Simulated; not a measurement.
# AlP: band-structure calculation

- system: AlP (F-43m, 2 atoms in the cell)
- method: DFT, LDA, PAW with the program's default frozen-core files, scalar-relativistic, no spin polarisation

The structure derives from an entry of the Crystallography Open Database. It belongs to a series of runs on one base structure; here: functional lda, PAW files. Figures and captions count atoms from 1; the log counts them from 0 in places.

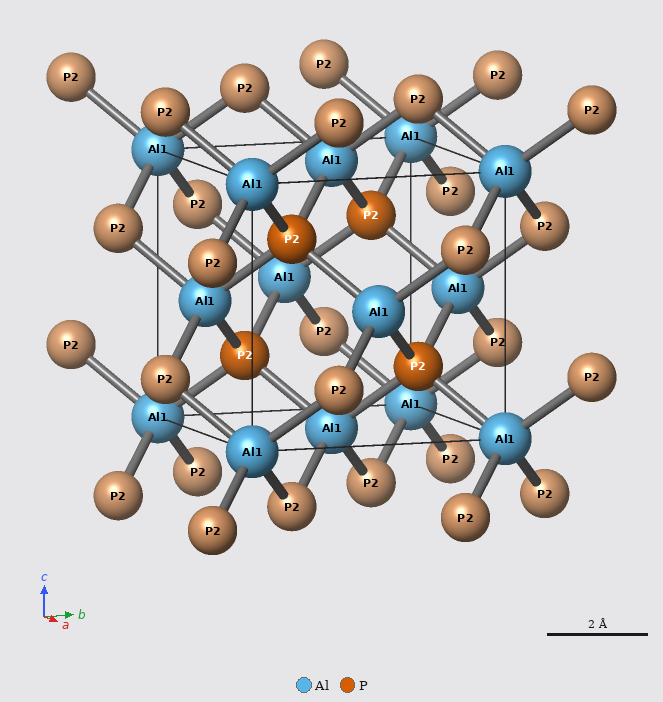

*The structure (ball-and-stick view of the cell 4 times as large as that of the calculation, set on its symmetry axes, seen slightly off an axis; neighbours outside the cell are drawn fainter; atoms are numbered from 1 in the order of the input).*

Near neighbours in the crystal (not all of them lie inside the picture): Al has 4 P at 2.36 Å; P has 4 Al at 2.36 Å.

**Results in brief**

| quantity | value |
| --- | --- |
| outcome | converged |
| space group (tolerance 0.01 Å) | F-43m (216) |
| electrons treated | 8 |
| free energy | −1240.0415 eV |
| Fermi energy | 5.655 eV |
| gap on the k-point mesh | 1.48 eV |
| pressure | −0.84 GPa |
| field gradient V_zz (10²¹ V/m²) | zero at all sites |
| largest force (length of the vector) | under 0.001 eV/Å |
| hardware | 1 thread of an Arm (aarch64) CPU, shared host |
| wall time | 9 s |
| peak memory | 0.38 GiB |

**The input**
```yaml
crystal:
  lattice:
    - [0.0, 2.7255, 2.7255]
    - [2.7255, 0.0, 2.7255]
    - [2.7255, 2.7255, 0.0]
  atoms:
    - { symbol: Al, position: [0.0, 0.0, 0.0] }
    - { symbol: P, position: [0.75, 0.75, 0.75] }
kpoints:
  mp_grid: { grid: [13, 13, 13] }
  band_path:
    path:
      - [0.0, 0.0, 0.0]
      - [-0.5, -0.5, 0.0]
      - [-0.375, -0.375, 0.25]
      - [-0.375, 0.0, 0.375]
      - [0.0, 0.0, 0.0]
      - [0.0, 0.0, 0.5]
      - [-0.5, -0.25, 0.25]
      - [-0.5, -0.5, 0.0]
    npoints: 5
scf:
  occupations: { method: fermi_dirac, width: 0.03 }
hamiltonian:
  xc: lda
  pseudopotentials: { kind: paw }
output:
  forces: true
  stress: true
  eigenvalues: true
  efg: { contact_densities: true }
```

**What the program printed**
```
Engine: dft, aarch64-unknown-linux-gnu
Pseudopotentials: kind: paw
Pseudopotential: Al, paw, valence charge 3, recommended cutoff 420 eV (normal), Al.paw
Pseudopotential: P, paw, valence charge 5, recommended cutoff 420 eV (normal), P.paw
Functional definition: SPW92
  exchange = slater_x
  correlation = pw_c
Crystal: 2 atoms, lattice volume = 40.492 Å³
Basis set: ecut = 420 eV, 749 PW (Γ)
Bands: 8, of which v1, the nominal top of the filled ones, is band 4 counted from 1 (3 counted from 0)
Symmetry: 24 space group operations
Space group: F-43m (ITA 216), of the structure as read, at distance tolerance 3.4e-5 Å
k-points: 84 of 2197 (time reversal used)
Non-local potential: Al, projectors of the file, l = 0: 2, l = 1: 2, l = 2: 1
Non-local potential: P, projectors of the file, l = 0: 2, l = 1: 2, l = 2: 2
PAW form: soft (Blöchl's): semilocal exchange-correlation on the pseudo side does not see the compensation charge
PAW frozen core: Al, regenerated for the run's functional, and the local potential with it (the file was generated under x = pbe(κ = 0.804, μ = 0.2195149727645171), c = pbe(β = 0.06672455060314922))
PAW frozen core: P, regenerated for the run's functional, and the local potential with it (the file was generated under x = pbe(κ = 0.804, μ = 0.2195149727645171), c = pbe(β = 0.06672455060314922))
PAW one-centre angular grid: Al, 110 points (default); XC on 64 Gauss nodes
PAW one-centre angular grid: P, 110 points (default); XC on 64 Gauss nodes
Initial density: superposition of atomic densities (neutral atoms: chi_scale 0, normalization atom), corrected by the library's trained network
Initial wavefunctions: pseudopotential atomic-orbital guess
Functional: x = slater, c = lda
SCF iter   1: F=—  HF=-1240.043877 eV  |F-HF|=—  |Δ(HF+E_count)|=         —  Δρ=4.34e-3  dr2=7.74e-3  ethr=1.77e-3  ⟨swp⟩=6.3  Hψ=6404  notcnv=0
preconditioner: auto → none  [insulator: Δε(μ)=1.438 eV  Ē_g=9.887 eV  σ=0.030 eV  W_gap=1.00  n_scr=8 (ndim 8)  ℏωp=16.5 eV  f_vac=0.000  D(μ)=0.00/eV (n_scr^D=0)  ε∞_Penn≈3.8]
SCF iter   2: F=—  HF=-1240.041692 eV  |F-HF|=—  |Δ(HF+E_count)|=   2.19e-3  Δρ=1.94e-3  dr2=9.25e-4  ethr=9.67e-5  ⟨swp⟩=2.6  Hψ=1862  notcnv=0
SCF iter   3: F=—  HF=-1240.041500 eV  |F-HF|=—  |Δ(HF+E_count)|=   1.92e-4  Δρ=5.04e-4  dr2=8.71e-5  ethr=1.16e-5  ⟨swp⟩=1.9  Hψ=829  notcnv=0
SCF iter   4: F=—  HF=-1240.041487 eV  |F-HF|=—  |Δ(HF+E_count)|=   1.26e-5  Δρ=3.35e-5  dr2=3.71e-7  ethr=1.09e-6  ⟨swp⟩=2.1  Hψ=941  notcnv=0
iter 5 did not close the SCF: its close was put off for the readings that it lacked (scf_convergence_deferred on its scf_iter line)
SCF iter   5: F=-1240.041487 eV  HF=-1240.041487 eV  |F-HF|=1.24e-8  |Δ(HF+E_count)|=   1.12e-7  Δρ=8.06e-6  dr2=2.13e-8  ethr=4.63e-9  ⟨swp⟩=2.1  Hψ=1026  notcnv=0
SCF iter   6: F=-1240.041487 eV  HF=-1240.041487 eV  |F-HF|=3.46e-11  |Δ(HF+E_count)|=   8.69e-9  Δρ=6.05e-7  dr2=1.53e-10  ethr=2.67e-10  ⟨swp⟩=3.6  Hψ=3804  notcnv=0
SCF 1 converged in 6 iterations: F = -1240.041487 eV  dr2 = 1.53e-10
  greatest PAW one-centre occupation: 0.777 electrons in one spin orbital (limit 2), on the P atom at site 1 (counted from 0), in its partial waves of l = 0
NSCF: frozen V_eff on 36 k-points
SCF converged after 6 iterations
Free energy (F): -1240.041487 eV
Harris-Foulkes:  -1240.041487 eV  (|F-HF|=3.46e-11)
Internal energy: -1240.041487 eV  (E = F + TS)
E sigma→0 (E₀):  -1240.041487 eV
Fermi energy:    5.655056 eV
--- Per-component energies (eV) ---
  E_band       = 3.522754
  E_kinetic    = 94.208541
  E_local      = -83.742569  (includes V_loc(G=0)·N_el)
  E_nonlocal   = 46.652740
  E_hartree    = 24.687756
  E_xc         = -100.784615
  E_vxc        = -90.504137  (∫ρ·V_xc dr)
  E_paw        = -983.562492  (= ΣΔE_a)
  E_vpaw       = -12.467400  (= ΣTr[D̂ρ^β])
  E_aug_tail   = -0.000001  (compensation charges beyond the density's cutoff)
  E_ewald      = -237.673915
  E_core_change = 0.173068  (= ΣΔE_core)
  E_smearing   = -0.000000  (= −TS)
  E_closure    = -0.000000  (closes the sum)
  Σ components = -1240.041487   (vs F -1240.041487, Δ=0.00e0)
--- Forces (eV/Å), atoms counted from 1 ---
  atom   1  Al    -0.00000000     0.00000000     0.00000000
  atom   2  P      0.00000000    -0.00000000    -0.00000000
  max |Σ_I F_I| component: 3.70e-17 eV/Å
--- Stress (GPa, compression-positive) ---
       -0.835467      -0.000000      -0.000000
       -0.000000      -0.835467       0.000000
       -0.000000       0.000000      -0.835467
  P = ⅓ Tr σ = -0.8355 GPa (-8.355 kbar)
--- PAW observables at the nuclei: V_zz in 10²¹ V/m², potentials from the cell's mean, atoms counted from 1 ---
  atom   1  Al V_zz =    +0.000000   η = 0.0000   by run symmetry: forbidden
            electrostatic potential = -1227.298898 V   contact ρ = 9984.442487 e/Å³
  atom   2  P  V_zz =    +0.000000   η = 0.0000   by run symmetry: forbidden
            electrostatic potential = -1493.701611 V   contact ρ = 15877.544715 e/Å³
--- Band table (eV; the first three rows and the last of 84) ---
  k-point 0: bands = ["-6.6240", "4.9125", "4.9125", "4.9125", "8.0610", "9.3953", "9.3953", "9.3953"]
  k-point 1: bands = ["-6.5576", "4.3481", "4.8513", "4.8513", "8.3898", "9.5013", "9.5149", "9.5149"]
  k-point 2: bands = ["-6.3622", "3.2128", "4.6977", "4.6977", "8.4506", "9.7858", "9.7858", "10.2778"]
  k-point 83: bands = ["-4.2261", "-0.0536", "1.6407", "2.2079", "9.0385", "10.4410", "10.7925", "11.8609"]
```

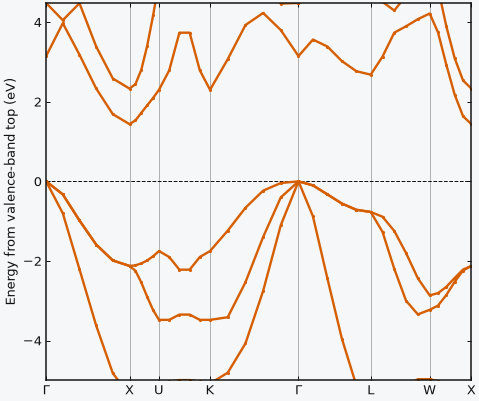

*Band structure along Γ–X–U–K–Γ–L–W–X, with energies from the valence-band top.*

There is a gap of 1.44 eV on this path, indirect, from Γ to X.
